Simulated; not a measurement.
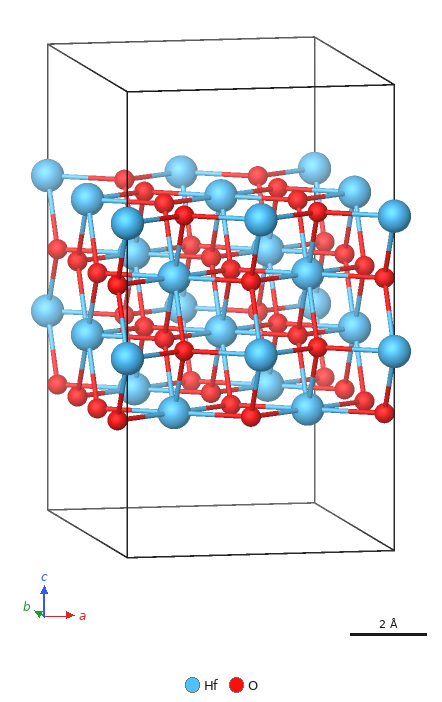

Figure 1. The input geometry (ball-and-stick view of the 1 × 2 repeat of the cell, with the vacuum cut short, seen slightly off an axis). An atom can appear more than once, as a periodic image.

# Run report: HfO2, geometry relaxation (part 1 of 3)

HfO2 (slab, 24 atoms in the cell), computed with DFT PBE, scalar-relativistic, plane waves, PAW, no spin polarisation.

The structure derives from an entry of the Crystallography Open Database. The input holds or restrains some coordinates. It belongs to a series of runs on one base structure; here: clean slab, lower planes held.

### The program's output
```
Engine: dft, x86_64-unknown-linux-gnu
Pseudopotentials: kind: paw
Pseudopotential: Hf, paw, valence charge 26, recommended cutoff 420 eV (normal), Hf.paw
Pseudopotential: O, paw, valence charge 6, recommended cutoff 420 eV (normal), O.paw
Functional definition: PBE
  parameter kappa = 0.804
  parameter beta = 0.06672455060314922
  exchange = pbe_x(kappa = kappa, mu = beta*pi^2/3)
  correlation = pbe_c(beta = beta)
Crystal: 24 atoms, lattice volume = 786.685 Å³
Basis set: ecut = 420 eV, 15375 PW (Γ), exchange–correlation on 100×72×288 points (8 copies of the dense FFT grid, shifted against one another)
Bands: 183, of which v1, the nominal top of the filled ones, is band 152 counted from 1 (151 counted from 0)
Symmetry: 8 space group operations
k-points: 4 of 6
Non-local potential: Hf, projectors of the file, l = 0: 3, l = 1: 2, l = 2: 2, l = 3: 3
Non-local potential: O, projectors of the file, l = 0: 2, l = 1: 2, l = 2: 1
PAW form: soft (Blöchl's): semilocal exchange-correlation on the pseudo side does not see the compensation charge
PAW one-centre angular grid: Hf, 590 points (default); XC on 64 Gauss nodes
PAW one-centre angular grid: O, 110 points (default); XC on 64 Gauss nodes
Initial density: superposition of atomic densities (neutral atoms: chi_scale 0, normalization atom), corrected by the library's trained network
Initial wavefunctions: pseudopotential atomic-orbital guess
Functional: x = pbe(κ = 0.804, μ = 0.2195149727645171), c = pbe(β = 0.06672455060314922)
SCF iter   1: F=—  HF=-134882.075664 eV  |F-HF|=—  |Δ(HF+E_count)|=         —  Δρ=4.52e-3  dr2=2.07e-1  ethr=1.77e-3  p=-0.000 e·Å  D=-6.34e-14 V/Å  ΔV_dip=0.00 eV  dr2_dipole=6.69e-9  V_vac-E_F(+/−)=3.21/3.21 eV  ⟨swp⟩=5.5  Hψ=2631  notcnv=0  defer=24
efield: sawtooth ramp at fractional position 0.9800 (placed from the atoms, in the widest stretch of the axis that holds none; the zero of the levels goes with the place), width 0.0400; the density the first Hamiltonian is built on has a dipole p = -0.000 e·Å; the dipole correction subtracts the counter field D = -6.34e-14 V/Å, which shifts the + side's vacuum level by +0.00 eV against the − side's; the planar-averaged density in the ramp window peaks in size at 1.1e-5 e/Å³
preconditioner: auto → Resta (q_TF=auto, 2.328 Å⁻¹)  ε∞=2.8  [insulator: Δε(μ)=1.762 eV  Ē_g=16.847 eV  σ=0.050 eV  W_gap=1.00  n_scr=172 (ndim 8)  ℏωp=22.5 eV  f_vac=0.619  D(μ)=0.00/eV (n_scr^D=0)  ε∞_Penn≈2.8  vacuum switching on, ρ_ref=2.1e-2 e/Å³]
SCF iter   2: F=—  HF=-134882.063535 eV  |F-HF|=—  |Δ(HF+E_count)|=   1.21e-2  Δρ=3.10e-3  dr2=5.30e-2  ethr=6.80e-5  p=0.000 e·Å  D=3.64e-6 V/Å  ΔV_dip=-0.00 eV  dr2_dipole=2.57e-13  V_vac-E_F(+/−)=2.91/2.91 eV  ⟨swp⟩=2.0  Hψ=1308  notcnv=0  defer=108
SCF iter   3: F=—  HF=-134882.056144 eV  |F-HF|=—  |Δ(HF+E_count)|=   7.39e-3  Δρ=8.93e-4  dr2=7.26e-3  ethr=1.74e-5  p=-0.000 e·Å  D=-1.04e-6 V/Å  ΔV_dip=0.00 eV  dr2_dipole=2.91e-10  V_vac-E_F(+/−)=2.89/2.89 eV  ⟨swp⟩=2.0  Hψ=1075  notcnv=0  defer=108
SCF iter   4: F=—  HF=-134882.057244 eV  |F-HF|=—  |Δ(HF+E_count)|=   1.10e-3  Δρ=2.45e-4  dr2=4.70e-4  ethr=2.39e-6  p=0.000 e·Å  D=7.30e-6 V/Å  ΔV_dip=-0.00 eV  dr2_dipole=3.59e-9  V_vac-E_F(+/−)=2.76/2.76 eV  ⟨swp⟩=2.0  Hψ=824  notcnv=0  defer=108
SCF iter   5: F=—  HF=-134882.057287 eV  |F-HF|=—  |Δ(HF+E_count)|=   4.37e-5  Δρ=9.78e-5  dr2=6.32e-5  ethr=1.55e-7  p=-0.000 e·Å  D=-6.41e-7 V/Å  ΔV_dip=0.00 eV  dr2_dipole=2.16e-10  V_vac-E_F(+/−)=2.73/2.73 eV  ⟨swp⟩=2.5  Hψ=1235  notcnv=0  defer=108
SCF iter   6: F=-134882.057314 eV  HF=-134882.057313 eV  |F-HF|=9.01e-7  |Δ(HF+E_count)|=   2.60e-5  Δρ=4.80e-5  dr2=1.67e-5  ethr=7.40e-9  p=0.000 e·Å  D=9.24e-7 V/Å  ΔV_dip=-0.00 eV  dr2_dipole=5.99e-11  V_vac-E_F(+/−)=2.73/2.73 eV  ⟨swp⟩=21.8  Hψ=8603  notcnv=0
SCF 1 converged in 6 iterations: F = -134882.057314 eV  dr2 = 1.67e-5
  greatest PAW one-centre occupation: 0.999 electrons in one spin orbital (limit 2), on the Hf atom at site 13 (counted from 0), in its partial waves of l = 3
relax step   1: F+E_penalty+E_count = -134882.05731413 eV  Δ(F+E_penalty+E_count) = +0.000e0 eV  max|allowed force component| = 4.229e0 eV/Å  Δτ_max = 0.0000 Å  (6 SCF iters, dr2 threshold 2.25e-5 eV, accepted)
Initial density: handed on by an earlier stage of this run
Initial wavefunctions: those handed on with the density
iter 1 solved again at ethr=3.01e-4 eV; its pass at ethr=3.10e-3 eV (dr2=9.15e-1 eV) is discarded
SCF iter   1: F=—  HF=-134883.482924 eV  |F-HF|=—  |Δ(HF+E_count)|=         —  Δρ=7.91e-3  dr2=9.15e-1  ethr=3.01e-4  p=0.000 e·Å  D=9.44e-7 V/Å  ΔV_dip=-0.00 eV  dr2_dipole=4.28e-2  V_vac-E_F(+/−)=2.70/2.70 eV  ⟨swp⟩=1.2  Hψ=2681  notcnv=0  defer=99
efield: sawtooth ramp at fractional position 0.9800 (handed on by an earlier solve), width 0.0400; the density the first Hamiltonian is built on has a dipole p = 0.000 e·Å; the dipole correction subtracts the counter field D = 9.44e-7 V/Å, which shifts the + side's vacuum level by -0.00 eV against the − side's; the planar-averaged density in the ramp window peaks in size at 5.8e-6 e/Å³
preconditioner: auto → Resta (q_TF=auto, 2.328 Å⁻¹)  ε∞=2.7  [insulator: Δε(μ)=1.656 eV  Ē_g=17.032 eV  σ=0.050 eV  W_gap=1.00  n_scr=172 (ndim 8)  ℏωp=22.5 eV  f_vac=0.626  D(μ)=0.00/eV (n_scr^D=0)  ε∞_Penn≈2.7  vacuum switching on, ρ_ref=2.1e-2 e/Å³]
SCF iter   2: F=—  HF=-134883.310060 eV  |F-HF|=—  |Δ(HF+E_count)|=   1.73e-1  Δρ=4.48e-3  dr2=1.23e-1  ethr=3.01e-4  p=-0.150 e·Å  D=-3.45e-2 V/Å  ΔV_dip=0.74 eV  dr2_dipole=2.03e-4  V_vac-E_F(+/−)=3.38/2.64 eV  ⟨swp⟩=4.0  Hψ=1190  notcnv=0  defer=99
SCF iter   3: F=—  HF=-134883.308861 eV  |F-HF|=—  |Δ(HF+E_count)|=   1.20e-3  Δρ=2.27e-3  dr2=3.80e-2  ethr=4.03e-5  p=-0.178 e·Å  D=-4.10e-2 V/Å  ΔV_dip=0.88 eV  dr2_dipole=2.50e-3  V_vac-E_F(+/−)=3.58/2.71 eV  ⟨swp⟩=3.0  Hψ=1354  notcnv=0  defer=104
SCF iter   4: F=—  HF=-134883.302993 eV  |F-HF|=—  |Δ(HF+E_count)|=   5.87e-3  Δρ=8.83e-4  dr2=5.94e-3  ethr=1.25e-5  p=-0.218 e·Å  D=-5.01e-2 V/Å  ΔV_dip=1.07 eV  dr2_dipole=6.82e-6  V_vac-E_F(+/−)=3.75/2.68 eV  ⟨swp⟩=2.0  Hψ=1126  notcnv=0  defer=104
SCF iter   5: F=—  HF=-134883.302873 eV  |F-HF|=—  |Δ(HF+E_count)|=   1.21e-4  Δρ=3.20e-4  dr2=7.05e-4  ethr=1.95e-6  p=-0.227 e·Å  D=-5.22e-2 V/Å  ΔV_dip=1.12 eV  dr2_dipole=1.34e-5  V_vac-E_F(+/−)=3.81/2.70 eV  ⟨swp⟩=3.0  Hψ=1379  notcnv=0  defer=104
SCF iter   6: F=—  HF=-134883.302786 eV  |F-HF|=—  |Δ(HF+E_count)|=   8.68e-5  Δρ=1.04e-4  dr2=5.89e-5  ethr=3.29e-8  p=-0.230 e·Å  D=-5.29e-2 V/Å  ΔV_dip=1.13 eV  dr2_dipole=8.52e-7  V_vac-E_F(+/−)=3.83/2.69 eV  ⟨swp⟩=24.2  Hψ=8796  notcnv=0
SCF iter   7: F=-134883.302819 eV  HF=-134883.302818 eV  |F-HF|=1.53e-6  |Δ(HF+E_count)|=   3.20e-5  Δρ=3.57e-5  dr2=7.98e-6  ethr=1.94e-8  p=-0.231 e·Å  D=-5.32e-2 V/Å  ΔV_dip=1.14 eV  dr2_dipole=8.44e-8  V_vac-E_F(+/−)=3.83/2.69 eV  ⟨swp⟩=15.8  Hψ=7872  notcnv=0
SCF 2 converged in 7 iterations: F = -134883.302819 eV  dr2 = 7.98e-6
  greatest PAW one-centre occupation: 0.999 electrons in one spin orbital (limit 2), on the Hf atom at site 7 (counted from 0), in its partial waves of l = 3
relax step   2: F+E_penalty+E_count = -134883.30281946 eV  Δ(F+E_penalty+E_count) = -1.246e0 eV  max|allowed force component| = 1.475e0 eV/Å  Δτ_max = 0.1998 Å  (7 SCF iters, dr2 threshold 1.00e-4 eV, accepted)
SCF iter   1: F=—  HF=-134883.528587 eV  |F-HF|=—  |Δ(HF+E_count)|=         —  Δρ=2.57e-3  dr2=1.11e-1  ethr=2.65e-4  p=-0.231 e·Å  D=-5.32e-2 V/Å  ΔV_dip=1.14 eV  dr2_dipole=2.31e-2  V_vac-E_F(+/−)=3.84/2.70 eV  ⟨swp⟩=3.8  Hψ=1449  notcnv=0  defer=101
efield: sawtooth ramp at fractional position 0.9800 (handed on by an earlier solve), width 0.0400; the density the first Hamiltonian is built on has a dipole p = -0.231 e·Å; the dipole correction subtracts the counter field D = -5.32e-2 V/Å, which shifts the + side's vacuum level by +1.14 eV against the − side's; the planar-averaged density in the ramp window peaks in size at 6.4e-6 e/Å³
preconditioner: auto → Resta (q_TF=auto, 2.328 Å⁻¹)  ε∞=2.7  [insulator: Δε(μ)=1.661 eV  Ē_g=17.124 eV  σ=0.050 eV  W_gap=1.00  n_scr=172 (ndim 8)  ℏωp=22.5 eV  f_vac=0.624  D(μ)=0.00/eV (n_scr^D=0)  ε∞_Penn≈2.7  vacuum switching on, ρ_ref=2.1e-2 e/Å³]
SCF iter   2: F=—  HF=-134883.498465 eV  |F-HF|=—  |Δ(HF+E_count)|=   3.01e-2  Δρ=1.57e-3  dr2=1.53e-2  ethr=3.64e-5  p=-0.142 e·Å  D=-3.27e-2 V/Å  ΔV_dip=0.70 eV  dr2_dipole=7.04e-5  V_vac-E_F(+/−)=3.41/2.71 eV  ⟨swp⟩=2.0  Hψ=1021  notcnv=0  defer=101
SCF iter   3: F=—  HF=-134883.494796 eV  |F-HF|=—  |Δ(HF+E_count)|=   3.67e-3  Δρ=7.29e-4  dr2=4.44e-3  ethr=5.04e-6  p=-0.148 e·Å  D=-3.40e-2 V/Å  ΔV_dip=0.73 eV  dr2_dipole=2.80e-4  V_vac-E_F(+/−)=3.44/2.71 eV  ⟨swp⟩=2.0  Hψ=1124  notcnv=0  defer=101
SCF iter   4: F=—  HF=-134883.494220 eV  |F-HF|=—  |Δ(HF+E_count)|=   5.75e-4  Δρ=3.47e-4  dr2=7.94e-4  ethr=1.46e-6  p=-0.140 e·Å  D=-3.21e-2 V/Å  ΔV_dip=0.69 eV  dr2_dipole=1.47e-6  V_vac-E_F(+/−)=3.39/2.71 eV  ⟨swp⟩=2.2  Hψ=1151  notcnv=0  defer=101
SCF iter   5: F=-134883.494175 eV  HF=-134883.494162 eV  |F-HF|=1.35e-5  |Δ(HF+E_count)|=   5.87e-5  Δρ=9.19e-5  dr2=4.40e-5  ethr=3.29e-8  p=-0.139 e·Å  D=-3.19e-2 V/Å  ΔV_dip=0.68 eV  dr2_dipole=1.08e-6  V_vac-E_F(+/−)=3.39/2.71 eV  ⟨swp⟩=21.8  Hψ=8658  notcnv=0
SCF 3 converged in 5 iterations: F = -134883.494175 eV  dr2 = 4.40e-5
  Residual-converged pass: ⟨swp⟩=1.0  Hψ=748  notcnv=0  max |occ|·‖R‖ = 7.0e-9 eV (tolerance 1.0e-8 eV)  dr2=4.40e-5  dr2_onsite=6.88e-6  max |Δocc| = 3.9e-131
relax step   3: F+E_penalty+E_count = -134883.49417509 eV  Δ(F+E_penalty+E_count) = -1.914e-1 eV  max|allowed force component| = 6.654e-1 eV/Å  Δτ_max = 0.0519 Å  (5 SCF iters, dr2 threshold 1.00e-4 eV, accepted)
SCF iter   1: F=—  HF=-134883.567184 eV  |F-HF|=—  |Δ(HF+E_count)|=         —  Δρ=3.13e-3  dr2=7.87e-2  ethr=6.30e-4  p=-0.139 e·Å  D=-3.19e-2 V/Å  ΔV_dip=0.68 eV  dr2_dipole=6.86e-3  V_vac-E_F(+/−)=3.38/2.70 eV  ⟨swp⟩=4.0  Hψ=1471  notcnv=0  defer=101
efield: sawtooth ramp at fractional position 0.9800 (handed on by an earlier solve), width 0.0400; the density the first Hamiltonian is built on has a dipole p = -0.139 e·Å; the dipole correction subtracts the counter field D = -3.19e-2 V/Å, which shifts the + side's vacuum level by +0.68 eV against the − side's; the planar-averaged density in the ramp window peaks in size at 6.0e-6 e/Å³
preconditioner: auto → Resta (q_TF=auto, 2.328 Å⁻¹)  ε∞=2.7  [insulator: Δε(μ)=1.665 eV  Ē_g=17.095 eV  σ=0.050 eV  W_gap=1.00  n_scr=172 (ndim 8)  ℏωp=22.5 eV  f_vac=0.623  D(μ)=0.00/eV (n_scr^D=0)  ε∞_Penn≈2.7  vacuum switching on, ρ_ref=2.1e-2 e/Å³]
SCF iter   2: F=—  HF=-134883.547169 eV  |F-HF|=—  |Δ(HF+E_count)|=   2.00e-2  Δρ=1.83e-3  dr2=1.85e-2  ethr=2.59e-5  p=-0.089 e·Å  D=-2.05e-2 V/Å  ΔV_dip=0.44 eV  dr2_dipole=6.21e-8  V_vac-E_F(+/−)=3.15/2.71 eV  ⟨swp⟩=2.0  Hψ=1057  notcnv=0  defer=102
SCF iter   3: F=—  HF=-134883.544370 eV  |F-HF|=—  |Δ(HF+E_count)|=   2.80e-3  Δρ=7.50e-4  dr2=5.97e-3  ethr=6.08e-6  p=-0.096 e·Å  D=-2.21e-2 V/Å  ΔV_dip=0.47 eV  dr2_dipole=1.16e-3  V_vac-E_F(+/−)=3.17/2.70 eV  ⟨swp⟩=2.0  Hψ=1110  notcnv=0  defer=102
SCF iter   4: F=—  HF=-134883.543349 eV  |F-HF|=—  |Δ(HF+E_count)|=   1.02e-3  Δρ=3.03e-4  dr2=5.97e-4  ethr=1.96e-6  p=-0.078 e·Å  D=-1.80e-2 V/Å  ΔV_dip=0.39 eV  dr2_dipole=7.06e-6  V_vac-E_F(+/−)=3.09/2.70 eV  ⟨swp⟩=2.0  Hψ=1127  notcnv=0  defer=102
SCF iter   5: F=-134883.543312 eV  HF=-134883.543314 eV  |F-HF|=2.68e-6  |Δ(HF+E_count)|=   3.46e-5  Δρ=8.96e-5  dr2=4.72e-5  ethr=1.77e-8  p=-0.078 e·Å  D=-1.79e-2 V/Å  ΔV_dip=0.38 eV  dr2_dipole=2.02e-7  V_vac-E_F(+/−)=3.09/2.71 eV  ⟨swp⟩=21.0  Hψ=8562  notcnv=0
SCF 4 converged in 5 iterations: F = -134883.543312 eV  dr2 = 4.72e-5
  Residual-converged pass: ⟨swp⟩=1.0  Hψ=748  notcnv=0  max |occ|·‖R‖ = 6.8e-9 eV (tolerance 1.0e-8 eV)  dr2=4.72e-5  dr2_onsite=4.84e-6  max |Δocc| = 7.1e-131
relax step   4: F+E_penalty+E_count = -134883.54331157 eV  Δ(F+E_penalty+E_count) = -4.914e-2 eV  max|allowed force component| = 5.038e-2 eV/Å  Δτ_max = 0.0691 Å  (5 SCF iters, dr2 threshold 5.39e-5 eV, accepted)
SCF iter   1: F=—  HF=-134883.544372 eV  |F-HF|=—  |Δ(HF+E_count)|=         —  Δρ=2.23e-4  dr2=8.43e-4  ethr=8.60e-7  p=-0.078 e·Å  D=-1.79e-2 V/Å  ΔV_dip=0.38 eV  dr2_dipole=8.29e-5  V_vac-E_F(+/−)=3.09/2.71 eV  ⟨swp⟩=2.0  Hψ=1329  notcnv=0  defer=9
efield: sawtooth ramp at fractional position 0.9800 (handed on by an earlier solve), width 0.0400; the density the first Hamiltonian is built on has a dipole p = -0.078 e·Å; the dipole correction subtracts the counter field D = -1.79e-2 V/Å, which shifts the + side's vacuum level by +0.38 eV against the − side's; the planar-averaged density in the ramp window peaks in size at 5.7e-6 e/Å³
preconditioner: auto → Resta (q_TF=auto, 2.328 Å⁻¹)  ε∞=2.7  [insulator: Δε(μ)=1.662 eV  Ē_g=17.088 eV  σ=0.050 eV  W_gap=1.00  n_scr=172 (ndim 8)  ℏωp=22.5 eV  f_vac=0.624  D(μ)=0.00/eV (n_scr^D=0)  ε∞_Penn≈2.7  vacuum switching on, ρ_ref=2.1e-2 e/Å³]
SCF iter   2: F=—  HF=-134883.544204 eV  |F-HF|=—  |Δ(HF+E_count)|=   1.69e-4  Δρ=9.78e-5  dr2=8.51e-5  ethr=2.77e-7  p=-0.083 e·Å  D=-1.91e-2 V/Å  ΔV_dip=0.41 eV  dr2_dipole=1.12e-6  V_vac-E_F(+/−)=3.12/2.71 eV  ⟨swp⟩=2.0  Hψ=1006  notcnv=0  defer=9
SCF iter   3: F=—  HF=-134883.543674 eV  |F-HF|=—  |Δ(HF+E_count)|=   5.29e-4  Δρ=5.47e-5  dr2=2.37e-5  ethr=2.80e-8  p=-0.082 e·Å  D=-1.89e-2 V/Å  ΔV_dip=0.41 eV  dr2_dipole=8.68e-7  V_vac-E_F(+/−)=3.11/2.71 eV  ⟨swp⟩=2.0  Hψ=1198  notcnv=0  defer=9
SCF iter   4: F=—  HF=-134883.543674 eV  |F-HF|=—  |Δ(HF+E_count)|=   7.21e-7  Δρ=2.44e-5  dr2=4.36e-6  ethr=7.79e-9  p=-0.083 e·Å  D=-1.90e-2 V/Å  ΔV_dip=0.41 eV  dr2_dipole=8.09e-8  V_vac-E_F(+/−)=3.11/2.71 eV  ⟨swp⟩=2.0  Hψ=1102  notcnv=0  defer=9
SCF iter   5: F=—  HF=-134883.543674 eV  |F-HF|=—  |Δ(HF+E_count)|=   2.72e-7  Δρ=8.11e-6  dr2=4.26e-7  ethr=1.44e-9  p=-0.083 e·Å  D=-1.90e-2 V/Å  ΔV_dip=0.41 eV  dr2_dipole=2.44e-9  V_vac-E_F(+/−)=3.11/2.71 eV  ⟨swp⟩=3.0  Hψ=1150  notcnv=0  defer=9
SCF iter   6: F=-134883.543674 eV  HF=-134883.543674 eV  |F-HF|=2.21e-9  |Δ(HF+E_count)|=   1.61e-7  Δρ=2.80e-6  dr2=5.78e-8  ethr=3.29e-11  p=-0.083 e·Å  D=-1.90e-2 V/Å  ΔV_dip=0.41 eV  dr2_dipole=1.75e-10  V_vac-E_F(+/−)=3.11/2.71 eV  ⟨swp⟩=17.0  Hψ=6210  notcnv=0
SCF 5 converged in 6 iterations: F = -134883.543674 eV  dr2 = 5.78e-8
relax step   5: F+E_penalty+E_count = -134883.54367416 eV  Δ(F+E_penalty+E_count) = -3.626e-4 eV  max|allowed force component| = 1.357e-2 eV/Å  Δτ_max = 0.0038 Å  (6 SCF iters, accepted)
```

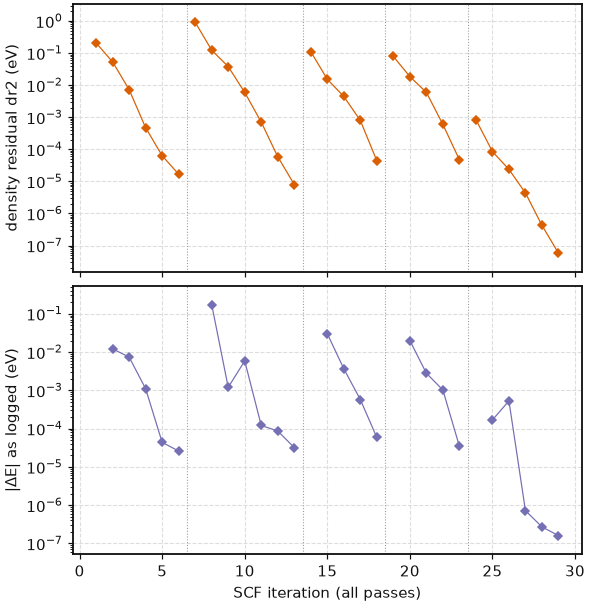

Figure 2. Convergence of the self-consistent field: density residual dr2 and size of the energy change against the SCF iteration. The dotted lines part the SCF passes of the relaxation: geometry steps, rejected trials and re-solves on a re-selected basis. The 5 passes take 5 to 7 iterations each, 29 in all.

A run of the PBE relaxation behind this (24 atoms in its input) needed 33 s on 4 threads of AMD EPYC 9R45 (Zen 5), with a peak memory of 2.3 GiB. Launch command: `dft run input.yaml --threads 4 --pin off --max-ram 10240MiB --backend cpu --events-out ev --progress --plain --runs-dir out`. The host was shared with other jobs. The program was a development build.
